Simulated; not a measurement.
# Single-point calculation of CuMo₉ (part 2 of 2)

Continued. System: CuMo₉ (slab, 10 atoms in the cell). Method: DFT PBEsol, scalar-relativistic, plane waves, PAW, no spin polarisation; cutoff 420 eV, 9×9×1 k-mesh, Gaussian smearing of 0.1 eV. The structure derives from an entry of the Crystallography Open Database. It belongs to a series of runs on one base structure; here: Cu lifted by -0.30 A from its best place.

**Output, continued**
```
  k-point 1: bands = ["-108.3912", "-66.1861", "-65.8435", "-65.7561", "-56.7111", "-56.5995", "-56.5054", "-56.4194", "-56.3527", "-56.3498", "-56.3108", "-56.1864", "-56.1629", "-31.2902", "-31.1886", "-31.1513", "-31.0582", "-31.0447", "-31.0050", "-30.9140", "-30.9002", "-30.8513", "-30.7847", "-30.7392", "-30.6595", "-30.6091", "-30.5639", "-30.5390", "-30.4294", "-30.3720", "-30.3317", "-30.2583", "-30.1482", "-30.1304", "-30.1126", "-29.9985", "-29.9703", "-29.9424", "-29.9358", "-29.9247", "-2.2792", "-1.1887", "-0.8041", "-0.7337", "0.0376", "0.1040", "0.1806", "0.4202", "0.5827", "0.7769", "0.8444", "1.0062", "1.0406", "1.1847", "1.3228", "1.3888", "1.5941", "1.6755", "1.7934", "1.9431", "2.1978", "2.4343", "2.5288", "2.6036", "2.6642", "2.7658", "2.9904", "3.1435", "3.2379", "3.3859", "3.4045", "3.8444", "4.4393", "4.8691", "5.1625", "5.5445", "5.6277", "5.6729", "5.7738", "5.9049", "6.0939", "6.2377", "6.3961", "6.5029", "6.5306", "6.5870", "6.6488"]
  k-point 2: bands = ["-108.3912", "-66.1862", "-65.8435", "-65.7561", "-56.6813", "-56.5789", "-56.5020", "-56.4331", "-56.3620", "-56.3486", "-56.3094", "-56.2057", "-56.1794", "-31.3485", "-31.3078", "-31.1790", "-31.1252", "-31.1112", "-30.9887", "-30.9128", "-30.8703", "-30.7666", "-30.6931", "-30.6745", "-30.6263", "-30.5842", "-30.5489", "-30.4986", "-30.4045", "-30.3459", "-30.2946", "-30.2369", "-30.1762", "-30.1261", "-30.1204", "-30.0427", "-30.0186", "-29.9672", "-29.9436", "-29.9270", "-1.7867", "-0.9272", "-0.5607", "-0.4243", "-0.0965", "0.0279", "0.2305", "0.3746", "0.4461", "0.5213", "0.7827", "0.8918", "1.0182", "1.1523", "1.2072", "1.2745", "1.5407", "1.6651", "1.7153", "2.0436", "2.2494", "2.4855", "2.5999", "2.7317", "2.8235", "2.9534", "3.1962", "3.2799", "3.5303", "3.7446", "3.8500", "4.1026", "4.5082", "4.8508", "4.9409", "5.0753", "5.3149", "5.4359", "5.6187", "5.6986", "5.9124", "5.9992", "6.2466", "6.3354", "6.4846", "6.4903", "6.6543"]
  k-point 24: bands = ["-108.3912", "-66.1862", "-65.8435", "-65.7561", "-56.5686", "-56.5611", "-56.5021", "-56.4579", "-56.4141", "-56.3263", "-56.2866", "-56.2612", "-56.2276", "-31.4683", "-31.3933", "-31.2503", "-31.1442", "-31.0610", "-31.0135", "-30.9256", "-30.8597", "-30.7918", "-30.6839", "-30.6253", "-30.5811", "-30.4949", "-30.4586", "-30.4442", "-30.3455", "-30.3185", "-30.3026", "-30.2578", "-30.1981", "-30.1580", "-30.1085", "-30.0809", "-30.0018", "-29.9683", "-29.9425", "-29.9302", "-0.8492", "-0.6919", "-0.1864", "-0.0164", "0.0551", "0.1822", "0.3389", "0.5247", "0.6151", "0.7676", "0.8855", "0.9707", "1.1295", "1.1854", "1.2564", "1.3679", "1.4864", "1.7201", "1.8698", "1.9310", "2.0785", "2.2563", "2.2825", "2.4889", "2.5758", "2.7516", "3.0881", "3.2281", "3.4858", "3.5762", "4.0663", "4.3759", "4.4934", "4.5237", "4.7548", "4.8203", "5.5110", "5.6056", "5.7011", "5.7691", "5.8667", "5.9662", "6.0982", "6.2587", "6.3772", "6.5566", "6.6598"]
```

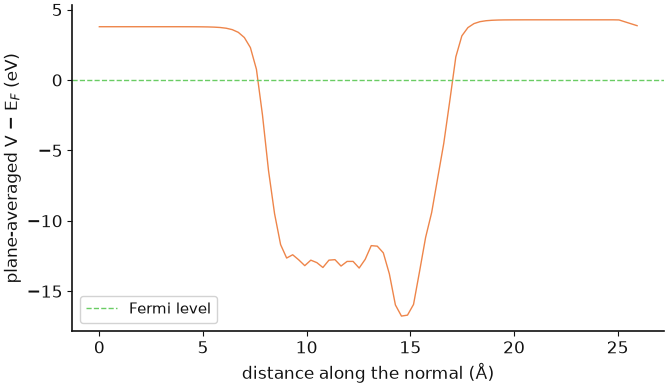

Fig. 1: Plane average of the electrostatic potential energy of an electron across the cell, from the Fermi level. The vacuum level lies 4.28 eV above the Fermi level on the upper side and 3.79 eV on the lower.

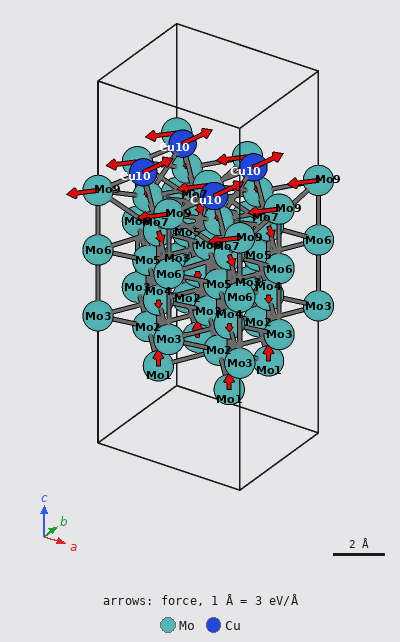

Fig. 2: Forces on the atoms as red arrows (ball-and-stick view of the 2 × 2 repeat of the cell, with the vacuum cut short, seen slightly off an axis; atoms are numbered from 1 in the order of the input); the smallest are left out. The largest act on Cu10 (4.41 eV/Å); Mo9 (4.18 eV/Å); Mo1 (2.19 eV/Å); Mo7 (1.71 eV/Å). The geometry is not a stationary point of this energy.

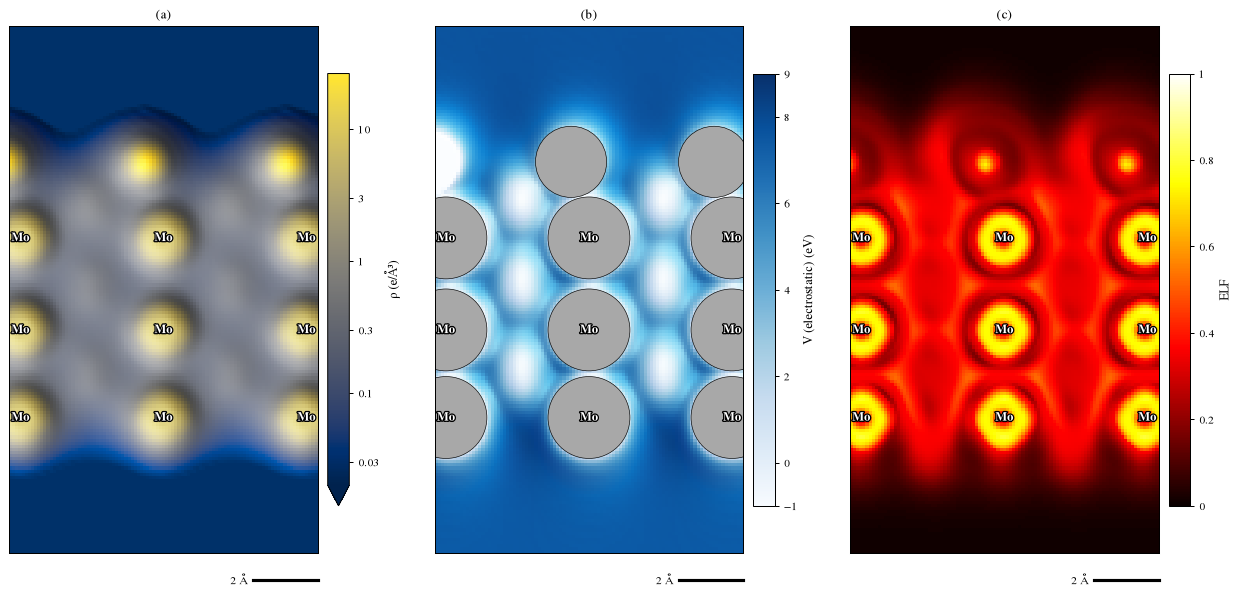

Fig. 3: (a) valence electron density; (b) electrostatic potential energy of an electron; (c) ELF on the (11̄0) plane of the calculation cell, a cut from vacuum to vacuum. Grey discs, where drawn, cover atomic cores. The section cuts through Mo sites. Mo–Mo (2.71 Å): the density is about 0.42 e/Å³ at the midpoint; the ELF is about 0.35 at the midpoint, which marks nearly free electrons, as in a simple metal. The density dies away to nearly zero in the vacuum. The strong features right at Mo lie inside the PAW spheres (semicore, d or f shells) and say nothing about bonding. The fields are those of the smooth PAW valence density.

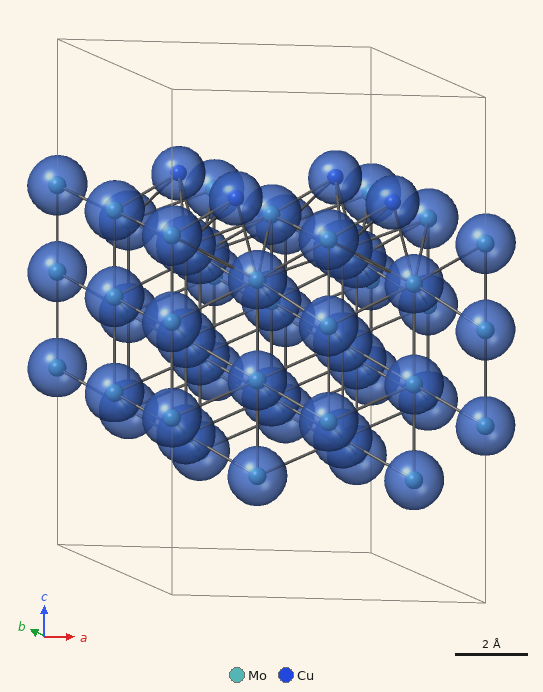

Fig. 4: Isosurface of the valence electron density at 1.5 e/Å³ (blue), seen slightly off an axis. Sticks mark near contacts. At this value the density breaks into separate islands; it holds about 60 % of the electrons treated as valence (semicore included). It is pinched off along the Cu–Mo (2.13 Å), Mo–Mo (2.45 Å), Cu–Mo (2.44 Å) and Mo–Mo (2.63 Å) contacts. On the grid the lowest density along these lines, outside the cores, is 0.79 e/Å³ (Cu–Mo, 2.13 Å), 0.65 e/Å³ (Mo–Mo, 2.45 Å), 0.43 e/Å³ (Cu–Mo, 2.44 Å) and 0.47 e/Å³ (Mo–Mo, 2.63 Å).

The run was set up as follows.

**Input**
```yaml
crystal:
  lattice:
    - [4.4255081941, 0.0, 0.0]
    - [-2.2127540971, 3.8326025208, 0.0]
    - [0.0, 0.0, 26.2268246187]
  atoms:
    - { symbol: Mo, position: [0.6666666667, 0.3333333334, 0.3240956587] }
    - { symbol: Mo, position: [0.3333333333, 0.6666666666, 0.3585395188] }
    - { symbol: Mo, position: [0.0, 0.0, 0.3929833788] }
    - { symbol: Mo, position: [0.6666666667, 0.3333333334, 0.4274272389] }
    - { symbol: Mo, position: [0.3333333333, 0.6666666666, 0.4624069689] }
    - { symbol: Mo, position: [0.0, 0.0, 0.4965046694] }
    - { symbol: Mo, position: [0.6666666667, 0.3333333334, 0.5359650678] }
    - { symbol: Mo, position: [0.3333333333, 0.6666666666, 0.5625108598] }
    - { symbol: Mo, position: [0.0, 0.0, 0.5900063126] }
    - { symbol: Cu, position: [0.5, 0.25, 0.625731226] }
basis:
  ecutwfc: 420
kpoints:
  mp_grid: { grid: [9, 9, 1] }
hamiltonian:
  xc: pbesol
scf:
  occupations: { method: gaussian, width: 0.1 }
output:
  forces: true
  stress: true
  eigenvalues: true
  write_density: true
  write_potential: true
  elf: true
  volumetric_format: npy
efield:
  axis: 3
  dipole_correction: true
  ramp_width: 0.04
```

Launch command:
```bash
dft run input.yaml --threads 2 --pin off --max-ram 5120MiB --backend cpu --events-out ev --progress --plain --runs-dir out
```

**Results in brief**

| quantity | value |
| --- | --- |
| outcome | converged |
| electrons treated | 145 |
| free energy | −50657.5725 eV |
| work function, top face | 4.28 eV |
| work function, bottom face | 3.79 eV |
| Fermi energy | 4.480 eV |
| gap on the k-point mesh | none (metallic) |
| work function (upper face) | 4.28 eV |
| largest force (length of the vector) | 4.410 eV/Å |
| hardware | 2 threads of Intel Xeon @ 2.90GHz (Ice Lake), 32 GiB of memory available, shared host |
| wall time | 54 s (CPU time 1.8 min) |
| peak memory | 1.2 GiB |

**Remarks**

Warnings of the run: the exchange-correlation potential is rough where the density is thin.
